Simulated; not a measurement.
## What a change does: geometry relaxation on Ir

System: Ir (P6/mmm, 3 atoms in the cell).
Method of run A: DFT, PBEsol, dispersion d3bj, plane waves, PAW, Ueff = 6 eV on Ir d, no spin polarisation.

The structure was made by swapping elements on the sites of another compound; it need not be a known phase. Text and figures count atoms from 1; the logs count them from 0 in places.

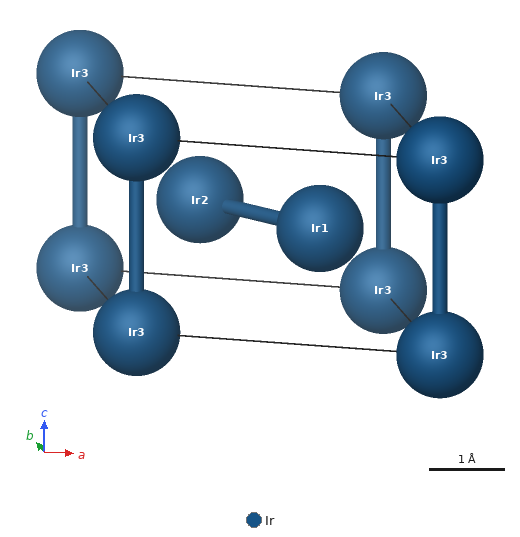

The starting structure (ball-and-stick view of the cell of the calculation, seen slightly off an axis; atoms are numbered from 1 in the order of the input).

The input, run A:
```yaml
crystal:
  lattice:
    - [4.3344554766, 0.0, 0.0]
    - [-2.1672277383, 3.7537485543, 0.0]
    - [0.0, 0.0, 2.6708390405]
  atoms:
    - { symbol: Ir, position: [0.6666666667, 0.3333333333, 0.5] }
    - { symbol: Ir, position: [0.3333333333, 0.6666666667, 0.5] }
    - { symbol: Ir, position: [0.0, 0.0, 0.0] }
basis:
  ecutwfc: 420
kpoints:
  mp_grid: { grid: [12, 12, 16] }
hamiltonian:
  xc: pbesol
  hubbard: { sites: [{ species: Ir, l: d, u_eff: 6.0 }], double_counting: fll }
  dispersion: d3bj
scf:
  occupations: { method: gaussian, width: 0.1 }
output:
  forces: true
  eigenvalues: true
  stress: true
relax:
  adjacent_minimum: "off"
  f_tol: 0.01
  max_steps: 60
  cell: { stress_tol: 0.1 }
```

Command:
```bash
dft run input.yaml --threads 1 --pin off --max-ram 2560MiB --backend cpu --events-out ev --progress --plain --runs-dir out
```

Hardware: 1 thread of Intel Xeon (Sapphire Rapids), 176 GiB of memory available, shared host.

Output, shortened to warnings, some set-up lines, iterations and results (run A):
```
Basis set: ecut = 420 eV, 903 PW (Γ), exchange–correlation on 60×60×36 points (8 copies of the dense FFT grid, shifted against one another)
Symmetry: 24 space group operations
k-points: 171 of 2304
Initial density: superposition of atomic densities (chi_scale 0.1, normalization cell)
[...]
SCF iter   1: F=—  HF=-35382.552494 eV  |F-HF|=—  |Δ(HF+E_count)|=         —  Δρ=3.45e-2  dr2=3.26e-1  ethr=6.35e-4  ⟨swp⟩=1.0  Hψ=24013  notcnv=0
SCF iter   2: F=—  HF=-35383.137581 eV  |F-HF|=—  |Δ(HF+E_count)|=   5.85e-1  Δρ=2.01e-2  dr2=5.98e-2  ethr=6.35e-4  ⟨swp⟩=2.2  Hψ=7922  notcnv=0
SCF iter   3: F=—  HF=-35383.748191 eV  |F-HF|=—  |Δ(HF+E_count)|=   6.11e-1  Δρ=5.51e-2  dr2=2.90e0  ethr=1.17e-4  ⟨swp⟩=2.0  Hψ=11038  notcnv=0  defer=91  recentre
SCF iter   4: F=—  HF=-35383.471323 eV  |F-HF|=—  |Δ(HF+E_count)|=   2.77e-1  Δρ=1.28e-2  dr2=1.33e-1  ethr=1.17e-4  ⟨swp⟩=2.2  Hψ=10796  notcnv=0  defer=123
SCF iter   5: F=—  HF=-35383.468182 eV  |F-HF|=—  |Δ(HF+E_count)|=   3.14e-3  Δρ=3.96e-3  dr2=1.72e-3  ethr=1.17e-4  ⟨swp⟩=1.2  Hψ=6437  notcnv=0  defer=44
[... 50 lines ...]
SCF iter   5: F=—  HF=-35383.509175 eV  |F-HF|=—  |Δ(HF+E_count)|=   9.98e-9  Δρ=2.93e-6  dr2=3.67e-9  ethr=3.02e-11  ⟨swp⟩=2.0  Hψ=7360  notcnv=0
SCF iter   6: F=—  HF=-35383.509175 eV  |F-HF|=—  |Δ(HF+E_count)|=   1.27e-9  Δρ=9.18e-7  dr2=2.17e-10  ethr=7.19e-12  ⟨swp⟩=1.2  Hψ=5333  notcnv=0
SCF iter   7: F=-35383.509175 eV  HF=-35383.509175 eV  |F-HF|=2.91e-11  |Δ(HF+E_count)|=  4.22e-10  Δρ=3.95e-7  dr2=4.55e-11  ethr=1.00e-12  ⟨swp⟩=4.0  Hψ=17074  notcnv=0
SCF 6 converged in 7 iterations: F = -35383.509175 eV  dr2 = 4.55e-11
relax step   6: F+E_penalty+E_count = -35383.50917537 eV  Δ(F+E_penalty+E_count) = +5.229e-4 eV  max|allowed force component| = 2.082e-17 eV/Å  Δτ_max = 0.0000 Å  P = +0.026 …
basis re-selected at this cell: Δ(F+E_penalty+E_count) = +5.229e-4 eV, ΔP = +0.019 GPa vs the last step (what re-selecting the basis moved, of the pressure what is left beyond the Pulay correction that the steps carried, after the strain that the cell walked since its last selection, with what the …
SCF converged after 7 iterations
Free energy (F): -35383.509175 eV
Harris-Foulkes:  -35383.509175 eV  (|F-HF|=2.91e-11)
Internal energy: -35383.490210 eV  (E = F + TS)
E sigma→0 (E₀):  -35383.499693 eV
Entropy (-TS):   -0.018965 eV (-6.322 meV/atom)
Fermi energy:    24.147855 eV
--- Per-component energies (eV) ---
  E_band       = -279.938896
  E_kinetic    = 1883.575841
  E_local      = -3246.728627  (includes V_loc(G=0)·N_el)
  E_nonlocal   = 232.141812
  E_hartree    = 1251.891677
  E_xc         = -801.166757
  E_vxc        = -901.228694  (∫ρ·V_xc dr)
  E_hubbard    = 14.014306  (on-site DFT+U / exact-exchange correction)
  E_vhub       = -43.979454  (the Hubbard potential's part of the band-sum identity)
  E_paw        = -27269.207445  (= ΣΔE_a)
  E_vpaw       = -707.503395  (= ΣTr[D̂ρ^β])
  E_aug_tail   = 0.000193  (compensation charges beyond the density's cutoff)
  E_ewald      = -7446.657822
  E_disp       = -2.149243  (pairwise vdW)
  E_core_change = 0.795854  (= ΣΔE_core)
  E_smearing   = -0.018965  (= −TS)
  E_closure    = 0.000000  (closes the sum)
  Σ components = -35383.509175   (vs F -35383.509175, Δ=0.00e0)
--- Forces (eV/Å), atoms counted from 1 ---
  atom   1  Ir    -0.00000000    -0.00000000     0.00000000
  atom   2  Ir     0.00000000     0.00000000     0.00000000
  atom   3  Ir    -0.00000000     0.00000000     0.00000000
  max |Σ_I F_I| component: 8.41e-30 eV/Å
--- Stress (GPa, compression-positive) ---
        0.032795      -0.000000       0.000000
       -0.000000       0.032795       0.000000
        0.000000       0.000000       0.011744
  P = ⅓ Tr σ = 0.0258 GPa (0.258 kbar)
Occupation matrices written to [file]
--- Relaxed structure (5 steps of the walk, 4 accepted, 1 SCFs on fresh bases) ---
  F+E_penalty+E_count = -35383.50917537 eV   max|allowed force component| = 2.082e-17 eV/Å   (the final SCF, on the basis selected at the relaxed cell)
  cell:  # Å, volume = 42.3639 Å³
    - [4.308397515052942, 0.0, 0.0]
    - [-2.154198757526471, 3.7311816976375956, 0.0]
[...]
```

The input of run B differs as follows (lines with − go, lines with + come):
```diff
-  hubbard: { sites: [{ species: Ir, l: d, u_eff: 6.0 }], double_counting: fll }
-  dispersion: d3bj
```

Predict how the results change.

The total energies belong to different models, so their difference says nothing on which is more stable or more accurate. The volume per atom goes from 14.12 to 14.48 Å³. The SCF takes 25 iterations over all geometry steps against 48. On the same kind of shared host run B took about 0.39 times as long. The two runs start from different initial densities, which also moves the count.

Output, shortened to warnings, some set-up lines, iterations and results (run B):
```
Basis set: ecut = 420 eV, 903 PW (Γ), exchange–correlation on 60×60×36 points (8 copies of the dense FFT grid, shifted against one another)
Symmetry: 24 space group operations
k-points: 171 of 2304
Initial density: superposition of atomic densities (neutral atoms: chi_scale 0, normalization atom), corrected by the library's trained network
[...]
SCF iter   1: F=—  HF=-35396.038632 eV  |F-HF|=—  |Δ(HF+E_count)|=         —  Δρ=1.18e-2  dr2=5.77e-2  ethr=1.77e-3  ⟨swp⟩=5.0  Hψ=18003  notcnv=0
SCF iter   2: F=—  HF=-35396.036904 eV  |F-HF|=—  |Δ(HF+E_count)|=   1.73e-3  Δρ=7.54e-3  dr2=3.29e-2  ethr=1.13e-4  ⟨swp⟩=1.0  Hψ=6669  notcnv=0
SCF iter   3: F=—  HF=-35396.033812 eV  |F-HF|=—  |Δ(HF+E_count)|=   3.09e-3  Δρ=9.00e-4  dr2=4.82e-4  ethr=6.45e-5  ⟨swp⟩=1.1  Hψ=5254  notcnv=0
SCF iter   4: F=—  HF=-35396.033779 eV  |F-HF|=—  |Δ(HF+E_count)|=   3.35e-5  Δρ=3.96e-4  dr2=4.97e-5  ethr=9.46e-7  ⟨swp⟩=2.0  Hψ=7455  notcnv=0
SCF iter   5: F=—  HF=-35396.033737 eV  |F-HF|=—  |Δ(HF+E_count)|=   4.17e-5  Δρ=6.46e-5  dr2=6.46e-7  ethr=9.74e-8  ⟨swp⟩=2.3  Hψ=8219  notcnv=0
[... 23 lines ...]
SCF iter   5: F=-35396.033848 eV  HF=-35396.033848 eV  |F-HF|=7.28e-12  |Δ(HF+E_count)|=  7.28e-12  Δρ=2.47e-8  dr2=1.24e-13  ethr=1.00e-12  ⟨swp⟩=1.0  Hψ=5301  notcnv=0
SCF iter   6: F=-35396.033848 eV  HF=-35396.033848 eV  |F-HF|=7.28e-12  |Δ(HF+E_count)|=  7.28e-12  Δρ=2.75e-9  dr2=2.47e-15  ethr=1.00e-12  ⟨swp⟩=1.0  Hψ=5301  notcnv=0
SCF iter   7: F=-35396.033848 eV  HF=-35396.033848 eV  |F-HF|=0.00e0  |Δ(HF+E_count)|=  7.28e-12  Δρ=7.53e-10  dr2=2.15e-16  ethr=1.00e-12  ⟨swp⟩=1.0  Hψ=11286  notcnv=0
SCF 4 converged in 7 iterations: F = -35396.033848 eV  dr2 = 2.15e-16
relax step   4: F+E_penalty+E_count = -35396.03384784 eV  Δ(F+E_penalty+E_count) = +5.003e-6 eV  max|allowed force component| = 7.401e-17 eV/Å  Δτ_max = 0.0000 Å  P = -0.027 …
basis re-selected at this cell: Δ(F+E_penalty+E_count) = +5.003e-6 eV, ΔP = +0.000 GPa vs the last step (what re-selecting the basis moved, of the pressure what is left beyond the Pulay correction that the steps carried, after the strain that the cell walked since its last selection, with what the …
SCF converged after 7 iterations
Free energy (F): -35396.033848 eV
Harris-Foulkes:  -35396.033848 eV  (|F-HF|=0.00e0)
Internal energy: -35396.009241 eV  (E = F + TS)
E sigma→0 (E₀):  -35396.021544 eV
Entropy (-TS):   -0.024607 eV (-8.202 meV/atom)
Fermi energy:    24.903170 eV
--- Per-component energies (eV) ---
  E_band       = -287.618754
  E_kinetic    = 1869.536999
  E_local      = -3307.619791  (includes V_loc(G=0)·N_el)
  E_nonlocal   = 228.614937
  E_hartree    = 1262.054293
  E_xc         = -798.850400
  E_vxc        = -898.221312  (∫ρ·V_xc dr)
  E_paw        = -27266.553598  (= ΣΔE_a)
  E_vpaw       = -704.038365  (= ΣTr[D̂ρ^β])
  E_aug_tail   = 0.000192  (compensation charges beyond the density's cutoff)
  E_ewald      = -7383.987726
  E_core_change = 0.795854  (= ΣΔE_core)
  E_smearing   = -0.024607  (= −TS)
  E_closure    = 0.000000  (closes the sum)
  Σ components = -35396.033848   (vs F -35396.033848, Δ=0.00e0)
--- Forces (eV/Å), atoms counted from 1 ---
  atom   1  Ir    -0.00000000     0.00000000     0.00000000
  atom   2  Ir    -0.00000000    -0.00000000     0.00000000
  atom   3  Ir     0.00000000     0.00000000     0.00000000
  max |Σ_I F_I| component: 2.78e-17 eV/Å
--- Stress (GPa, compression-positive) ---
       -0.030534      -0.000000       0.000000
       -0.000000      -0.030534       0.000000
        0.000000       0.000000      -0.019082
  P = ⅓ Tr σ = -0.0267 GPa (-0.267 kbar)
--- Relaxed structure (3 steps of the walk, 3 accepted, 1 SCFs on fresh bases) ---
  F+E_penalty+E_count = -35396.03384784 eV   max|allowed force component| = 7.401e-17 eV/Å   (the final SCF, on the basis selected at the relaxed cell)
  cell:  # Å, volume = 43.4437 Å³
    - [4.336366265831432, 0.0, 0.0]
    - [-2.168183132915716, 3.7554033463238836, 0.0]
    - [0.0, 0.0, 2.6677433700503665]
  atoms:
    - { symbol: Ir, position: [0.6666666666666666, 0.3333333333333333, 0.5] }
    - { symbol: Ir, position: [0.3333333333333333, 0.6666666666666666, 0.5] }
[...]
```

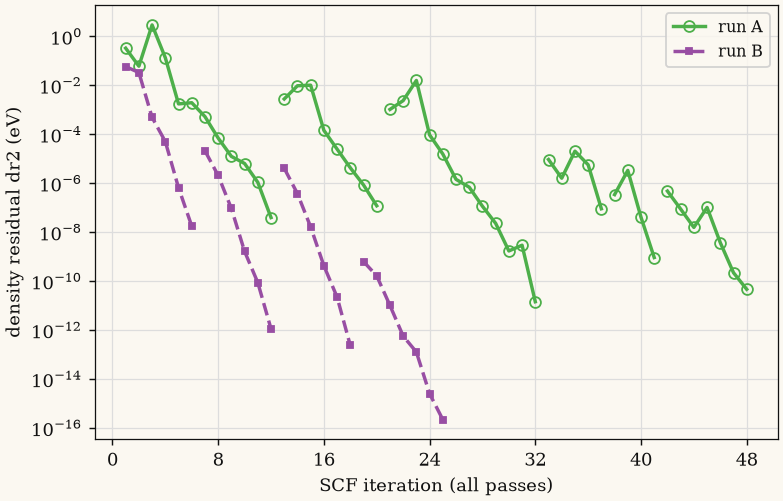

Convergence of the two runs: density residual dr2 against the SCF iteration. A break in a curve parts two SCF passes. Run A takes 48 iterations in all, and run B takes 25.

The two runs side by side:

| quantity | run A | run B |
| --- | --- | --- |
| outcome | converged | converged |
| free energy per atom (eV) | −11794.5031 | −11798.6779 |
| energy per atom, smearing taken to zero (eV) | −11794.4999 | −11798.6738 |
| gap on the mesh (eV) | 0.00 | 0.00 |
| pressure (GPa) | 0.03 | −0.03 |
| volume per atom (Å³) | 14.12 | 14.48 |
| largest force (eV/Å) | 0.000 | 0.000 |
| SCF iterations | 48 | 25 |
| irreducible k-points | 171 | 171 |
| wall time (shared host) | 94 s | 36 s |

For both runs: Spin–orbit coupling is left out, which matters for Ir.
